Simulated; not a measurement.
System: TiSi, space group Cmmm (No. 65).

Starting cell:
```
CELL_PARAMETERS angstrom
1.81923 -2.10241 0.00000
1.81923 2.10241 0.00000
0.00000 0.00000 3.81847
ATOMIC_POSITIONS crystal
Ti 0.50000 0.50000 0.00000
Si 0.00000 0.00000 0.50000
```

Computed with an electronic-structure code: homogeneous strain of a crystal along one Voigt pattern with engineering shear, fractional coordinates fixed, by plane-wave density functional theory with PAW datasets, free energies less that of the undisturbed cell, pressure positive in compression; scalar-relativistic. Level: PBE, no spin polarisation.

- wave cutoff: 420 eV
- k mesh: 22×22×16
- occupations: Gaussian
- smearing width: 0.15 eV
- k shift: (0, 0, 0) (mesh steps)
- start: relaxed
- strain pattern: (1, 0, 0, 0, 0, 0) (xx yy zz yz xz xy with engineering shear)

What does the calculation give for the energy change, tensile stress summed over the strain pattern and pressure against strain? The strain takes the values −0.1500, −0.1125, −0.0750, −0.0375, 0.0000, 0.0375, 0.0750, 0.1125, 0.1312, 0.1500.

The energy rises on both sides of the starting structure, which is therefore a minimum along this path. The energy change is 286 meV/atom at strain −0.1500 and 138 meV/atom at 0.1500; the lowest computed point is at strain 0.0000 (0 meV/atom), and no other minimum shows. The tensile stress summed over the strain pattern rises from −45.6 GPa at strain −0.1500 to 15.9 GPa at 0.1500, and changes sign near 0.001. The pressure falls from 33.4 GPa at strain −0.1500 to −13.9 GPa at 0.1500, and changes sign near 0.000.

```json
{"strain": "-0.1500", "energy change (meV/atom)": "286", "tensile stress summed over the strain pattern (GPa)": "-45.6", "pressure (GPa)": "33.4"}
{"strain": "-0.1125", "energy change (meV/atom)": "154", "tensile stress summed over the strain pattern (GPa)": "-32.0", "pressure (GPa)": "22.3"}
{"strain": "-0.0750", "energy change (meV/atom)": "65", "tensile stress summed over the strain pattern (GPa)": "-20.2", "pressure (GPa)": "13.3"}
{"strain": "-0.0375", "energy change (meV/atom)": "15", "tensile stress summed over the strain pattern (GPa)": "-9.1", "pressure (GPa)": "6.0"}
{"strain": "0.0000", "energy change (meV/atom)": "0", "tensile stress summed over the strain pattern (GPa)": "-0.2", "pressure (GPa)": "0.1"}
{"strain": "0.0375", "energy change (meV/atom)": "12", "tensile stress summed over the strain pattern (GPa)": "6.5", "pressure (GPa)": "-4.7"}
{"strain": "0.0750", "energy change (meV/atom)": "42", "tensile stress summed over the strain pattern (GPa)": "11.2", "pressure (GPa)": "-8.5"}
{"strain": "0.1125", "energy change (meV/atom)": "86", "tensile stress summed over the strain pattern (GPa)": "14.1", "pressure (GPa)": "-11.5"}
{"strain": "0.1312", "energy change (meV/atom)": "111", "tensile stress summed over the strain pattern (GPa)": "15.2", "pressure (GPa)": "-12.8"}
{"strain": "0.1500", "energy change (meV/atom)": "138", "tensile stress summed over the strain pattern (GPa)": "15.9", "pressure (GPa)": "-13.9"}
```

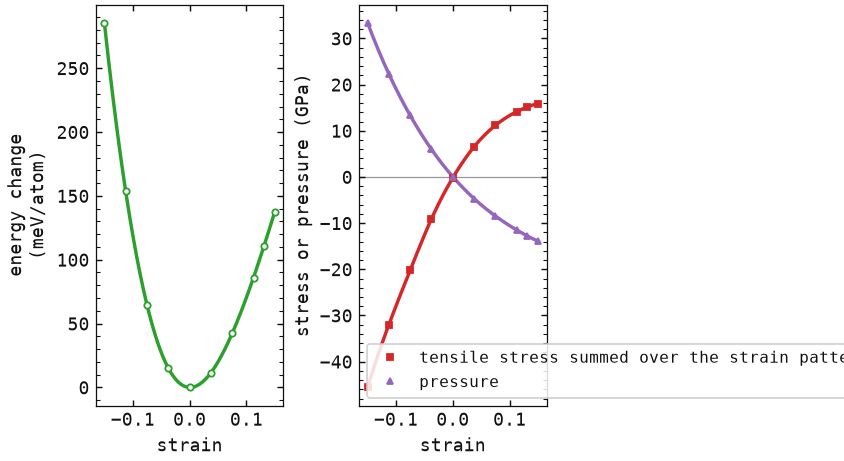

Cost: 10 of the runs behind this (PBE single point; inputs of 2 atoms) took 16 to 24 s of wall time each (median 18 s), on one thread (processor not recorded). The program was a development build.
